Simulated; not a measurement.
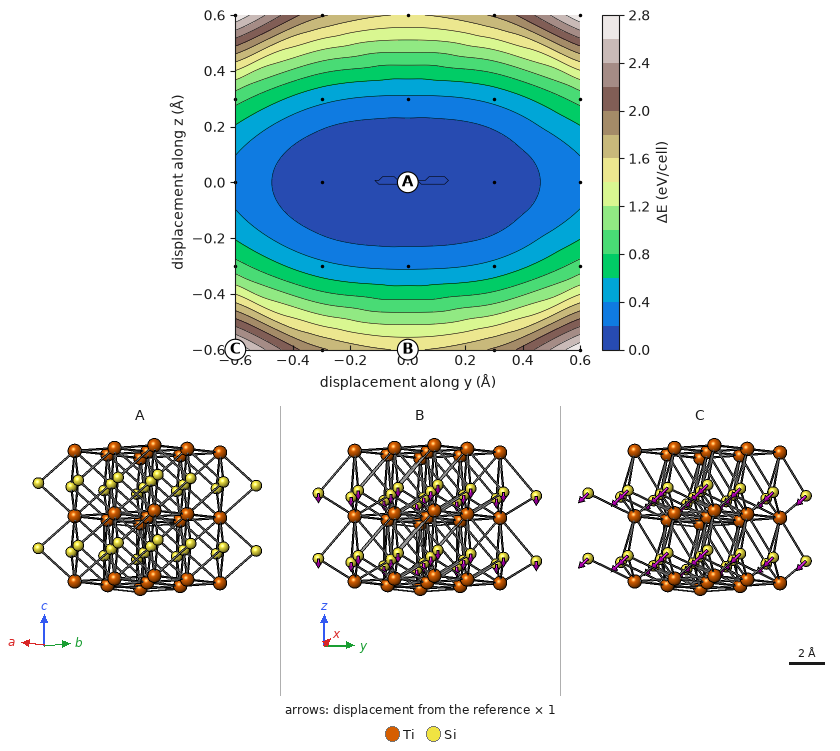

A scan of solid TiSi (Cmmm): the Si atom (one in each cell of 2 atoms) is moved over the plane of the Cartesian directions y and z, all else fixed. The map is interpolated between the computed points (dots). The lettered frames are marked on it. Style: ball-and-stick. Shown: the cell of the calculation, repeated 3 × 3 × 2 with one cell outlined, nearly along the normal of the scanned plane. Purple arrows: displacements from the reference.

The calculation used DFT PBEsol, scalar-relativistic, plane waves, PAW. (plane-wave cutoff 420 eV; k-point mesh 18 × 18 × 12; occupations gaussian; smearing width 0.15 eV; no spin polarisation). Energies (free energies at the smearing named) are counted from the cell as listed in its source, which wasn't relaxed.

> Where is the lowest point of the map, and what else does it tell?

In pairs of (displacement along y (Å); displacement along z (Å)): the lowest computed point lies at (0.00, 0.00) (0.00 eV/cell), the highest at (−0.60, −0.60), (0.60, 0.60), (0.60, −0.60), (−0.60, 0.60) (2.77 eV/cell).  Over the ranges scanned the energy rises more along the second axis, the displacement along z. The frames lie at A (0.00, 0.00): 0.00 eV/cell, B (0.00, −0.60): 1.59 eV/cell, C (−0.60, −0.60): 2.77 eV/cell.

Run times: 9 of the runs behind this (PBEsol single point; inputs of 2 atoms) needed 7.9 to 74 s of wall time each (median 61 s), on one thread of Intel Xeon 6975P-C (Granite Rapids) or Intel Xeon at 2.5 GHz (Skylake/Cascade Lake). Launch command: `dft run input.yaml --threads 1 --pin off --max-ram 2560MiB --backend cpu --events-out ev --progress --plain --runs-dir out`. The hosts were shared, and the program was a development build.
